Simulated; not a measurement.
**A point defect in SiC: densities and their changes**

Supercell: a = 9.24 Å, b = 9.24 Å, c = 9.24 Å, α = 60.00°, β = 60.00°, γ = 60.00°.

All numbers below come from an electronic-structure code, DFT PBE, scalar-relativistic, plane waves, PAW.

Core electrons are frozen (PAW), so the maps are meaningful between the atoms, not at the nuclei.

## 1. The defect

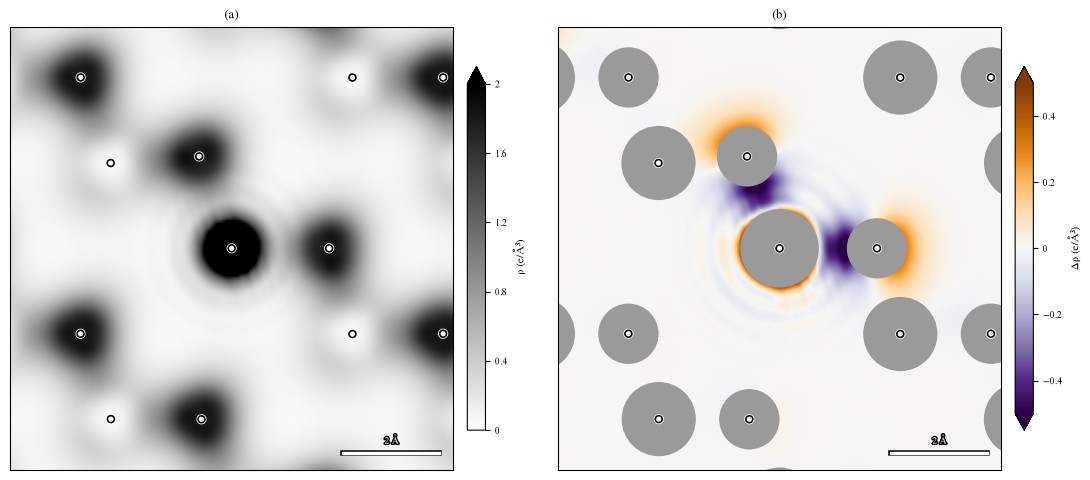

A point defect in SiC, in a 54-site supercell (relaxed): (a) valence pseudo-density and (b) its difference from the perfect crystal, on a plane through the defect site (centre) and two of its neighbours; periodic copies of the defect may show near the edges. Circles mark nuclei; grey discs cover the cores in (b).

Host space group F-43m; k mesh 2×2×2, Gaussian smearing of 0.05 eV; spin-polarised. Periodic copies of the defect are only 9.2 Å apart, so its states may overlap. The defect started at one place with small seeded moments; other sites and spin states weren't tried.

**Which defect is it: a silicon vacancy, interstitial Li or Zn on a silicon site?**

Zn on a silicon site: the site holds an atom whose density differs from that of its host twins. Counted by group (filled d shells left out), the cell holds 2 valence electrons fewer than the perfect one.

## 2. Spin

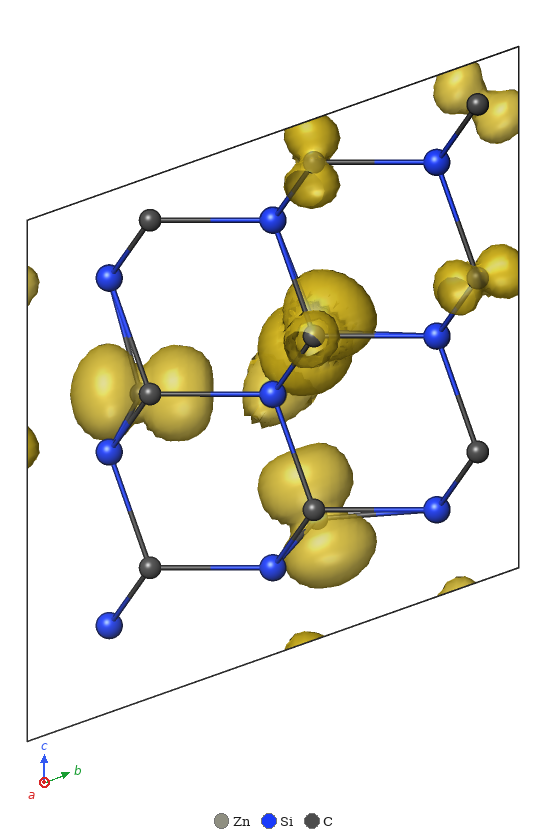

*Zn on a silicon site in SiC (54-site supercell, relaxed). Spin density (up less down): yellow surfaces at +0.03, none at −0.03 e/Å³, in the supercell (defect at the centre) seen along the a axis.*

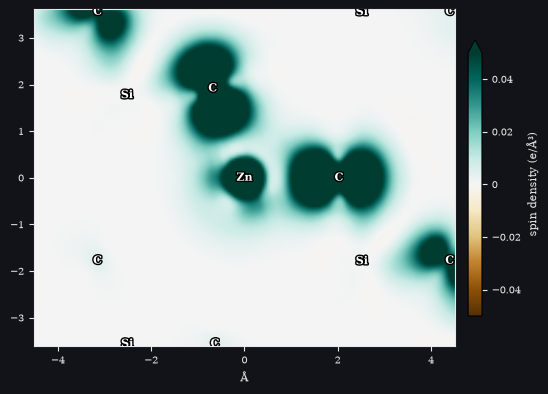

Also shown: a map on a plane through the defect site (centre) and two of its neighbours; periodic copies of the defect may show near the edges.

**What does the spin density show?**

The supercell carries 2.0 μB.
- The unpaired spin is partly localised: about 40 % of it stands above the even share that like atoms far from the site hold, and about 65 % lies on the five atoms within 2.1 Å of the site, out of 54. The largest shares are on four C atoms 2.0 Å from the site (60 % together) and the Zn atom at the site (10 %).
- Shares are sums over atomic cells sized by the Bader volumes.
- Semilocal functionals tend to spread such a state over equivalent atoms; it may sit on fewer of them in truth.

## 3. States near the Fermi level

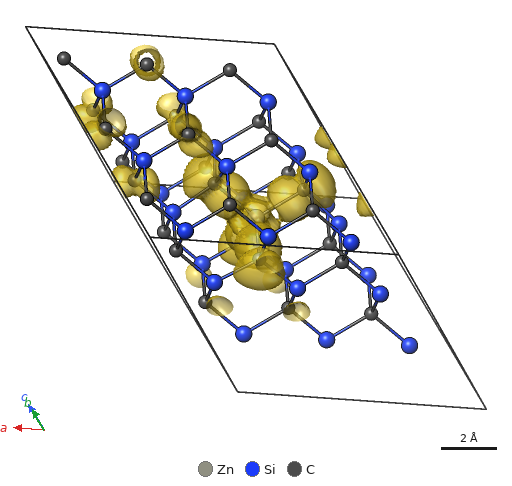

*Zn on a silicon site in SiC (54-site supercell, relaxed). Density of the Kohn–Sham states between −0.25 and +0.25 eV from the Fermi level, scaled to one electron: yellow surface at 0.008 1/Å³, in the supercell (defect at the centre) seen at an oblique angle.*

**Is this a localised defect state, and where does it sit?**

The summed density of these states is partly localised: about 35 % of it stands above the even share that like atoms far from the site hold, and about 60 % lies on the five atoms within 2.1 Å of the site, out of 54. The largest shares are on four C atoms 2.0 Å from the site (50 % together) and the Zn atom at the site (10 %).
- Shares are sums over atomic cells sized by the Bader volumes.
- Semilocal functionals tend to spread such a state over equivalent atoms; it may sit on fewer of them in truth.
- The cell has no gap at its Fermi level, and in so small a cell a shallow state also piles up near the site, so this doesn't show a bound level.
- Projected on a minimal set of atomic orbitals, a measure other than the cells, its character is C 2p (95 %).
- The window holds 3.1 one-electron states a cell.
- The perfect supercell's gap on this k mesh is 1.4 eV (semilocal functionals narrow gaps, and a coarse mesh can miss the band edges).

## 4. Changing the charge

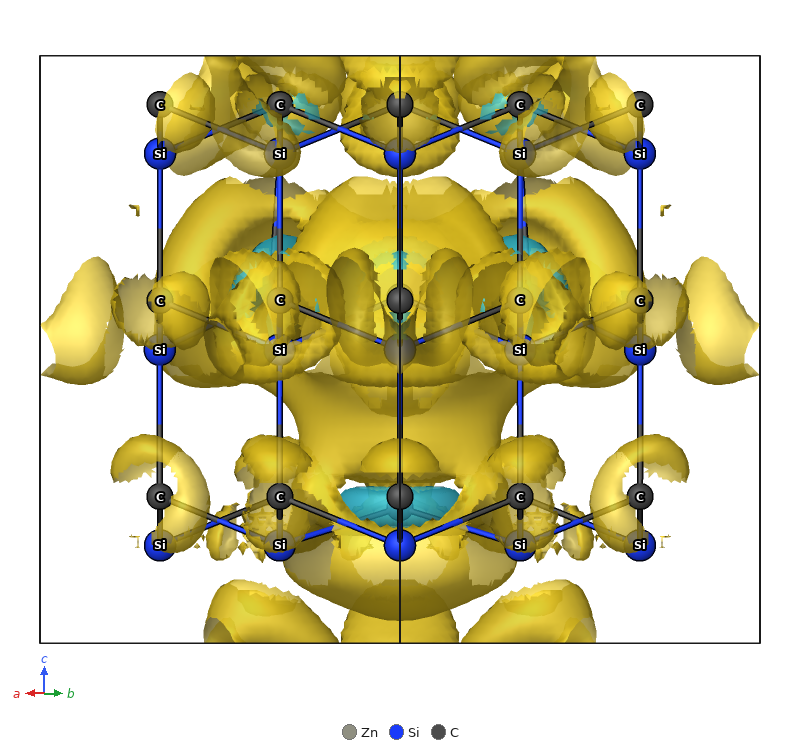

Zn on a silicon site in SiC (54-site supercell, charge −1 at the neutral defect's positions). Change of density from the neutral defect, for each electron added, positive where density is gained: yellow surfaces at +0.003 and cyan ones at −0.003 1/Å³, in the supercell (defect at the centre) seen along [110] (the regions close to the nuclei are left out). Cores are masked to 0.8 Å (Zn), 0.8 Å (Si) and 0.6 Å (C).

Host space group F-43m; k mesh 2×2×2, Gaussian smearing of 0.05 eV; spin-polarised; the charge is compensated by a uniform background, with no correction for the cell's size. Periodic copies of the defect are only 9.2 Å apart, so its states may overlap. The defect started at one place with small seeded moments; other sites and spin states weren't tried.

**Does the defect hold the charge?**

The map is the change of the whole density, so it holds the host's screening as well as the carrier: about 15 % of it stands above the even share that like atoms far from the site hold, and about 30 % lies on the five atoms within 2.1 Å of the site, out of 54. The largest shares are on four C atoms 2.0 Å from the site (25 % together).
Shares are sums over atomic cells sized by the Bader volumes.
The moment goes from 2.0 to 0.2 μB; a value that isn't whole means levels partly filled, by the smearing or over the k-points.
The moment changes by more than the charge, so the spin state changes as well.
The neutral cell has no gap at its Fermi level: its highest electrons sit in a partly filled band, so moments needn't be whole; PBE's narrow gaps, its spreading of carriers and the small cell can add to this.

Run times: 5 timed runs behind this (inputs of 54 atoms) needed 3.4 s to 4.7 min of wall time each (median 1.8 min), on 4 threads of AMD EPYC 7R43 (Zen 3). Launch command: `dft run input.yaml --threads 4 --pin off --max-ram 10240MiB --backend cpu --events-out ev --progress --plain --runs-dir out`. The machines were shared, and the program was a development build.
